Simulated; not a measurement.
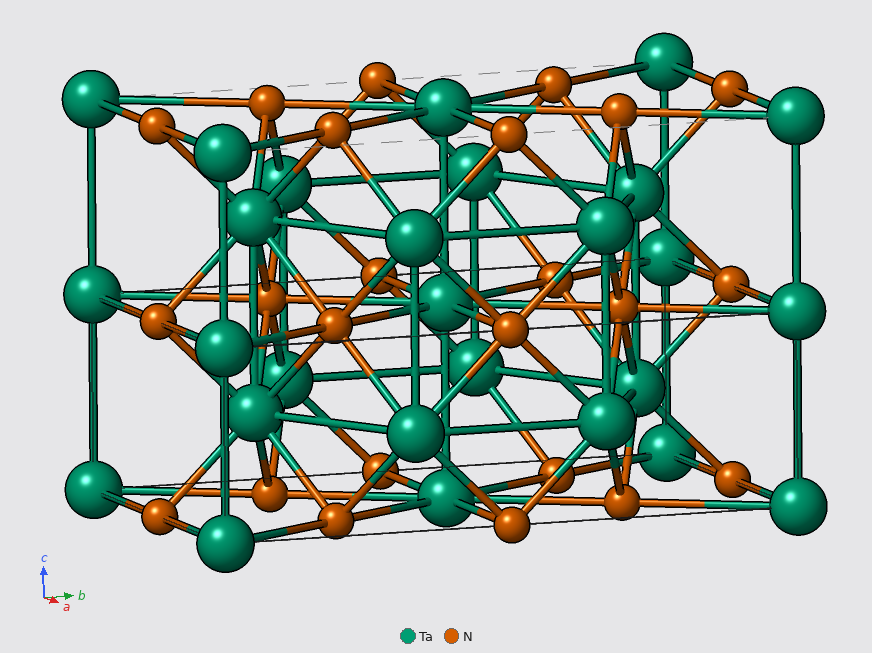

The crystal in a ball-and-stick representation, seen slightly off an axis. The picture spans 1×1×2 cells, one conventional unit cell being drawn with solid lines. Cell: a = 5.239 Å, b = 9.075 Å, c = 2.905 Å, α = 90.00°, β = 91.15°, γ = 90.00°.

Describe the crystal.

The structure is one of TaN. The atoms follow space group C2/m (No. 12); the Bravais lattice is base-centred monoclinic. The cell comprises 6 formula units: 6 Ta, 6 N. Counting atoms within bonding range gives coordination numbers of Ta 8 to 11 (mean 10.0) and N 6. Some metal-metal contacts may not be counted.

Starting structure: a structure based on an entry of the Crystallography Open Database. Later steps of the study changed the cell or its atoms. The atoms were relaxed in a fixed cell with DFT r2SCAN, scalar-relativistic, plane waves, PAW.

Cost: the r2SCAN relaxation behind this (6 atoms in its input) took 9.9 min of wall time on one thread of Intel Xeon at 2.5 GHz (Skylake/Cascade Lake), with a peak memory of 1.3 GiB. The host was shared, so the time is rough. The program was a development build.
